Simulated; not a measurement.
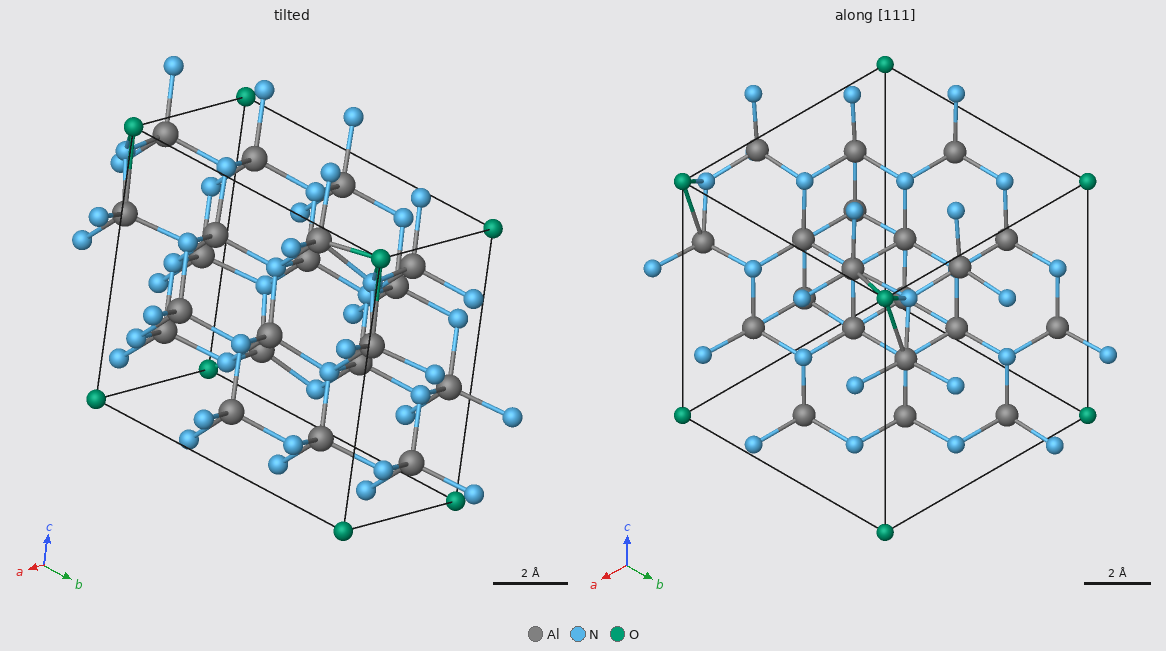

Drawn in the ball-and-stick manner and seen slightly off an axis and along [111]. Lines trace the edges of the simulation cell. Some neighbours outside the box are added. Cell: a = 7.627 Å, b = 7.627 Å, c = 7.627 Å, α = 109.47°, β = 109.47°, γ = 109.47°.

Describe the crystal.

- The compound is Al16N16O.
- The structure is triclinic, space group P1.
- Atoms per cell: 33 (16 Al, 16 N, 1 O).

Starting structure: a structure listed in the Materials Project, repeated into a supercell with a point defect put in. The atoms were relaxed in a fixed cell with the program, DFT PBE, scalar-relativistic, plane waves, PAW.

Run time: the PBE relaxation behind this (33 atoms in its input) took 82 s of wall time on 4 threads of virtual AMD Turin (Zen 5), with a peak memory of 0.98 GiB. The host was shared with other jobs. The program was a development build.
